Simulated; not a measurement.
**CoO: single-point calculation (part 2 of 2)**

The same run, continued: CoO (I4/mmm, 8 atoms in the cell); DFT PBE+U, scalar-relativistic, plane waves, PAW, Ueff = 3.32 eV on Co d, spin-polarised; cutoff 420 eV, 11×11×4 k-mesh, Gaussian smearing of 0.03 eV, collinear spins. The structure derives from an entry of the Crystallography Open Database. It belongs to a series of runs on one base structure; here: the relaxed cell repeated 4 times.

What the program printed, continued
```
--- Per-component energies (eV) ---
  E_band       = -1348.649685
  E_kinetic    = 2462.807552
  E_local      = -14064.578550  (includes V_loc(G=0)·N_el)
  E_nonlocal   = 2058.773920
  E_hartree    = 5763.167672
  E_xc         = -912.923001
  E_vxc        = -1172.854311  (∫ρ·V_xc dr)
  E_hubbard    = 1.943781  (on-site DFT+U / exact-exchange correction)
  E_vhub       = -44.502990  (the Hubbard potential's part of the band-sum identity)
  E_paw        = -6708.417640  (= ΣΔE_a)
  E_vpaw       = -2114.643154  (= ΣTr[D̂ρ^β])
  E_aug_tail   = 0.009820  (compensation charges beyond the density's cutoff)
  E_ewald      = -11365.876435
  E_smearing   = -0.000000  (= −TS)
  E_closure    = -0.000000  (closes the sum)
  Σ components = -22765.092880   (vs F -22765.092880, Δ=0.00e0)
--- Forces (eV/Å), atoms counted from 1 ---
  atom   1  Co    -0.00000000     0.00000000     0.00000000
  atom   2  Co    -0.00000000     0.00000000     0.00000000
  atom   3  Co    -0.00000000     0.00000000     0.00000000
  atom   4  Co    -0.00000000     0.00000000     0.00000000
  atom   5  O      0.00000000     0.00000000     0.00000000
  atom   6  O      0.00000000    -0.00000000     0.00000000
  atom   7  O      0.00000000     0.00000000     0.00000000
  atom   8  O      0.00000000    -0.00000000     0.00000000
  max |Σ_I F_I| component: 9.37e-28 eV/Å
--- Stress (GPa, compression-positive) ---
        0.008122      -0.000048      -0.000000
       -0.000048       0.008122       0.000000
        0.000000      -0.000000       0.006232
  P = ⅓ Tr σ = 0.0075 GPa (0.075 kbar)
--- Band table (eV; the first three rows and the last of 216) ---
  k-point 0 ↑: bands = ["-84.2166", "-84.2145", "-84.2145", "-84.2126", "-48.0596", "-48.0479", "-48.0459", "-48.0459", "-48.0399", "-48.0399", "-48.0318", "-48.0318", "-46.3384", "-46.3335", "-46.3335", "-46.3287", "-6.6874", "-6.0273", "-6.0273", "-5.6101", "5.6468", "5.6468", "6.5412", "6.8008", "6.9125", "6.9125", "7.4373", "7.8262", "7.8276", "8.0624", "8.1253", "8.1253", "8.1641", "8.2528", "8.2528", "8.4149", "8.4149", "8.5974", "8.6441", "8.6919", "8.6919", "9.3502", "9.4729", "9.8477", "9.8477", "9.8890", "9.8890", "10.0695", "10.0695", "10.4809", "10.7351", "10.7351", "13.6362", "17.5988", "17.5988", "18.3527", "22.6667", "24.1695", "25.2469", "25.2469", "25.4300", "25.4300", "27.4135"]
  k-point 1 ↑: bands = ["-84.2164", "-84.2153", "-84.2138", "-84.2127", "-48.0585", "-48.0512", "-48.0473", "-48.0429", "-48.0405", "-48.0368", "-48.0329", "-48.0324", "-46.3380", "-46.3354", "-46.3317", "-46.3290", "-6.6319", "-6.2592", "-5.8315", "-5.6305", "5.5694", "6.0436", "6.2632", "6.7957", "6.8217", "7.0841", "7.2149", "7.6400", "7.8582", "8.0295", "8.0652", "8.0880", "8.1869", "8.2263", "8.4194", "8.4284", "8.5084", "8.6372", "8.6581", "8.8174", "8.8628", "9.0218", "9.5722", "9.6907", "9.8357", "9.9630", "10.0088", "10.0310", "10.0747", "10.5451", "10.5499", "10.7678", "14.0914", "16.4368", "18.3868", "18.4566", "22.6742", "23.6630", "24.2432", "24.8577", "26.2076", "27.2524", "27.3679"]
  k-point 2 ↑: bands = ["-84.2159", "-84.2159", "-84.2132", "-84.2132", "-48.0556", "-48.0556", "-48.0455", "-48.0455", "-48.0360", "-48.0360", "-48.0342", "-48.0342", "-46.3370", "-46.3370", "-46.3301", "-46.3301", "-6.4776", "-6.4776", "-5.6995", "-5.6995", "5.8164", "5.8164", "6.6466", "6.6466", "6.7928", "6.7928", "7.3376", "7.3376", "7.9498", "7.9498", "8.0247", "8.0247", "8.2317", "8.2317", "8.5215", "8.5215", "8.5621", "8.5621", "8.7147", "8.7147", "9.2061", "9.2061", "9.3217", "9.3217", "9.9894", "9.9894", "10.0701", "10.0701", "10.2326", "10.2326", "10.6775", "10.6775", "15.1668", "15.1668", "18.6075", "18.6075", "22.8645", "22.8645", "24.4684", "24.4684", "27.2099", "27.2099", "27.2761"]
  k-point 107 ↓: bands = ["-80.9443", "-80.9443", "-80.9437", "-80.9437", "-44.5015", "-44.5015", "-44.4896", "-44.4896", "-44.4853", "-44.4853", "-44.4835", "-44.4835", "-43.9037", "-43.9037", "-43.8908", "-43.8908", "-5.0483", "-5.0483", "-4.9201", "-4.9201", "7.0406", "7.0406", "7.2121", "7.2121", "7.9800", "7.9800", "8.7551", "8.7551", "8.8482", "8.8482", "8.8715", "8.8715", "10.5706", "10.5706", "11.0895", "11.0895", "11.1483", "11.1483", "11.2535", "11.2535", "13.2556", "13.2556", "14.3792", "14.3792", "14.6774", "14.6774", "14.7337", "14.7337", "15.6209", "15.6209", "15.8437", "15.8437", "20.2188", "20.2188", "20.3431", "20.3431", "22.3746", "22.3746", "23.2000", "23.2000", "23.3961", "23.3961", "24.5732"]
Occupation matrices written to [file]
--- Löwdin populations: 8 sites ---
  site symbol       q [e]    m [muB]
     0     Co     15.8100     2.6949
     1     Co     15.8100     2.6949
     2     Co     15.8100     2.6949
     3     Co     15.8100     2.6949
     4      O      7.0631     0.2995
     5      O      7.0631     0.2995
     6      O      7.0631     0.2995
     7      O      7.0631     0.2995
  spilling = 0.005517 (of n_electrons = 92.000000)
```

File populations.tsv
```
# site	symbol	l	j	q_up	q_dn
# orbitals = lowdin
# n_electrons = 92.000000
# spilling = 0.005517
# projection_atom_Co: [Ne] 3s2 3p6 3d7 4s2
# projection_atom_O: [He] 2s2 2p4
0	Co	0_3S	-	0.996810	0.996949
0	Co	0_4S	-	0.267053	0.241589
0	Co	1_3P	-	2.999244	2.998867
0	Co	2_3D	-	4.989362	2.320169
1	Co	0_3S	-	0.996810	0.996949
1	Co	0_4S	-	0.267053	0.241589
1	Co	1_3P	-	2.999244	2.998867
1	Co	2_3D	-	4.989362	2.320169
2	Co	0_3S	-	0.996810	0.996949
2	Co	0_4S	-	0.267053	0.241589
2	Co	1_3P	-	2.999244	2.998867
2	Co	2_3D	-	4.989362	2.320169
3	Co	0_3S	-	0.996810	0.996949
3	Co	0_4S	-	0.267053	0.241589
3	Co	1_3P	-	2.999244	2.998867
3	Co	2_3D	-	4.989362	2.320169
4	O	0_2S	-	0.942790	0.907301
4	O	1_2P	-	2.738481	2.474501
5	O	0_2S	-	0.942790	0.907301
5	O	1_2P	-	2.738481	2.474501
6	O	0_2S	-	0.942790	0.907301
6	O	1_2P	-	2.738481	2.474501
7	O	0_2S	-	0.942790	0.907301
7	O	1_2P	-	2.738481	2.474501
```

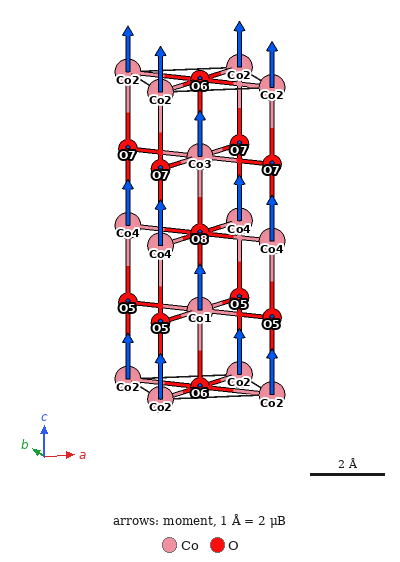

*Magnetic moments of the sites as blue arrows (ball-and-stick view of the cell of the calculation, seen slightly off an axis; atoms are numbered from 1 in the order of the input); small moments hardly show. The run is collinear, so the axis drawn is arbitrary.*

Site moments: all 4 Co atoms (2.58 μB); all 4 O atoms (0.24 μB). They are counted near the atoms and needn't add up to the moment of the cell.

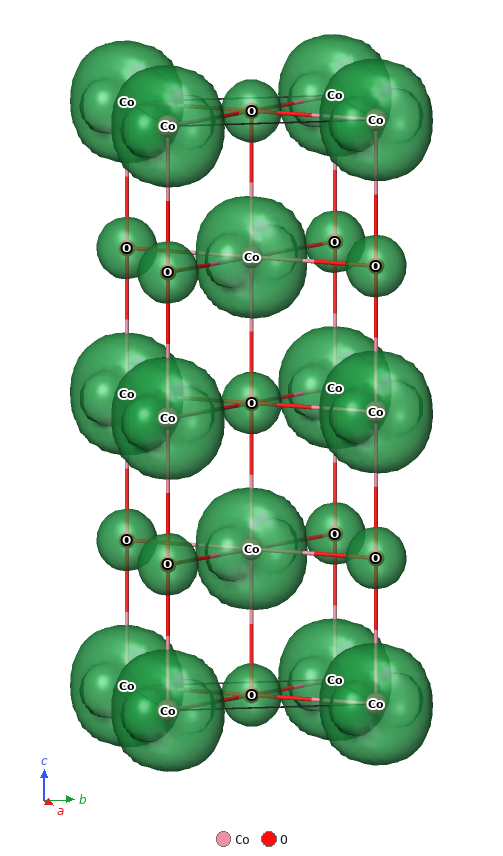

*Isosurfaces of the magnetisation density (up minus down) at +0.2 (green) and −0.2 e/Å³ (red), seen slightly off an axis. Sticks mark near contacts. The outline is the calculation cell.*

The cell of the calculation (8 atoms) carries 12.0 μB net. Only one sign reaches the isovalue. The plotted fields are those of the smooth pseudo-waves, so they aren't physical inside the PAW spheres.

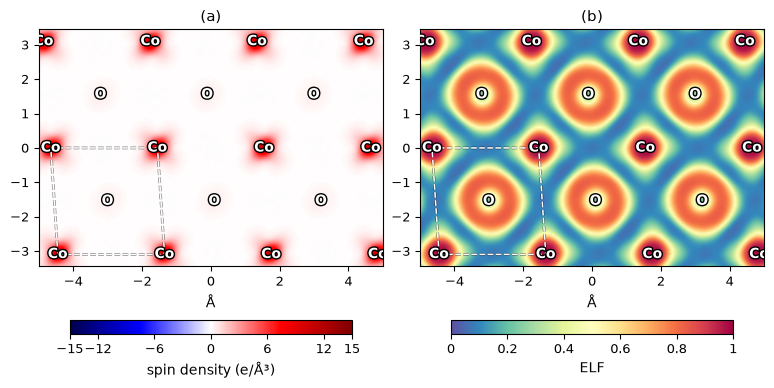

*(a) spin density; (b) electron localisation function on the (001) plane of the calculation cell.*

Atoms in the plane: Co and O. Co–O (2.12 Å): the ELF is about 0.15 at the midpoint. Co–O (2.27 Å): the ELF is about 0.10 at the midpoint (a largely ionic contact). The strong features right at Co lie inside the PAW spheres (semicore, d or f shells) and say nothing about bonding. The cell of the calculation (8 atoms) carries 12.0 μB net.

This output came from the following input.

The input
```yaml
crystal:
  lattice:
    - [-1.4988479161, -1.4988479161, -2.2653714387]
    - [-1.4988479161, -1.4988479161, 2.2653714387]
    - [-5.9953916644, 5.9953916644, 0.0]
  atoms:
    - { symbol: Co, position: [0.5, 0.5, 0.25], spin: 2.84 }
    - { symbol: Co, position: [0.0, 0.0, 0.0], spin: 2.84 }
    - { symbol: Co, position: [0.5, 0.5, 0.75], spin: 2.84 }
    - { symbol: Co, position: [0.0, 0.0, 0.5], spin: 2.84 }
    - { symbol: O, position: [0.0, 0.0, 0.25], spin: 0.26 }
    - { symbol: O, position: [0.5, 0.5, 0.0], spin: 0.26 }
    - { symbol: O, position: [0.0, 0.0, 0.75], spin: 0.26 }
    - { symbol: O, position: [0.5, 0.5, 0.5], spin: 0.26 }
basis:
  ecutwfc: 420
kpoints:
  mp_grid: { grid: [11, 11, 4] }
hamiltonian:
  xc: pbe
  hubbard: { sites: [{ species: Co, l: d, u_eff: 3.32 }] }
scf:
  occupations: { method: gaussian, width: 0.03 }
output:
  forces: true
  stress: true
  eigenvalues: true
  populations: true
  write_density: true
  write_potential: true
  elf: true
  volumetric_format: npy
magnetization:
  spin_polarized: true
```

Launch command:
```bash
dft run input.yaml --threads 2 --pin off --max-ram 5120MiB --backend cpu --events-out ev --progress --plain --runs-dir out
```

Results in brief

- outcome: converged
- space group (tolerance 0.01 Å): I4/mmm (139)
- electrons treated: 92
- free energy: −22765.0929 eV
- Fermi energy: 12.464 eV
- gap on the k-point mesh: 0.19 eV
- net moment of the cell: 12.00 μB
- integrated absolute moment: 12.00 μB
- pressure: 0.01 GPa
- largest force (length of the vector): under 0.001 eV/Å
- hardware: 2 threads of Intel Xeon (Granite Rapids), 192 GiB of memory available, shared host
- wall time: 60 s (CPU time 1.9 min)
- peak memory: 1.7 GiB

Remarks

The electronic state found may not be the lowest one. Notes on the run: the search outside the symmetry group is no proof of a minimum; another magnetic order may lie lower.
